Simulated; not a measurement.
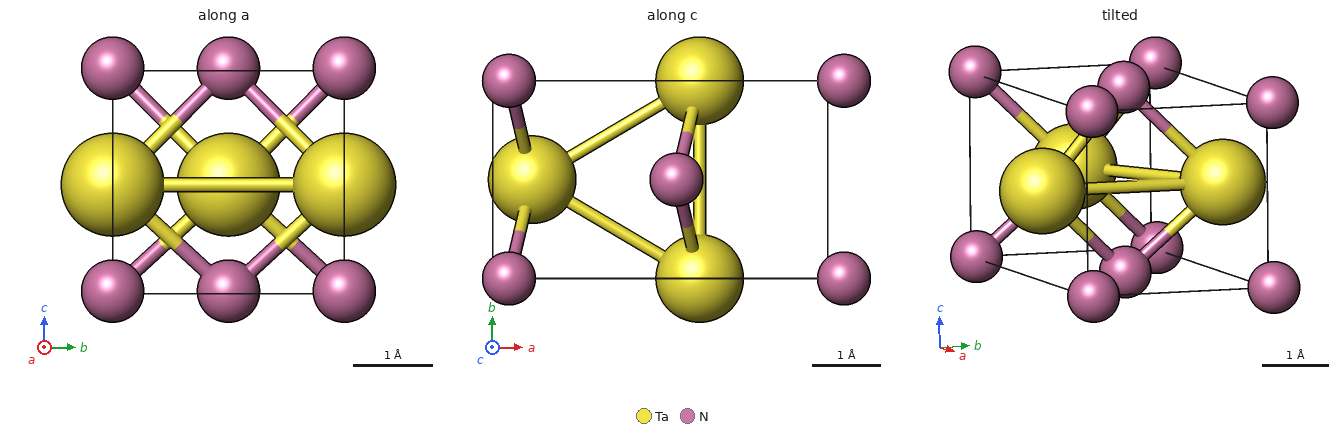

An orthographic ball-and-stick view of the structure, along the a axis, along the c axis and slightly off an axis. One conventional unit cell is outlined, and atoms on its boundary appear in each equivalent place.

The cell is given by a = 4.986 Å, b = 2.941 Å, c = 2.832 Å, α = 90.00°, β = 91.35°, γ = 90.00°.

Treated as bonds: N–Ta up to 2.55 Å, Ta–Ta up to 3.11 Å (cut-off distances).

### Formula?

TaN. The cell holds 2 Ta, 2 N, counting shared atoms by their share.

### To which lattice type does it belong?

Base-centred monoclinic.

### Which of the 230 space groups is it?

Cm (No. 8), with Ta on 2a and N on 2a.

The structure was taken from a structure as deposited in the Crystallography Open Database. The cell was then strained or its atoms displaced on purpose. It went into a calculation with the program.

At this level of theory the cell isn't at rest (compressed, at 32 GPa and force components up to 3.1 eV/Å), so its distances can differ from those at equilibrium, the more so the softer the solid.

The PBEsol single point behind this (2 atoms in its input) needed 16 s (wall time) on one thread (processor not recorded). Launch command: `dft run input.yaml --threads 1 --pin off --max-ram 1331MiB --backend cpu --events-out ev --progress --plain --runs-dir out`. The program was a development build.
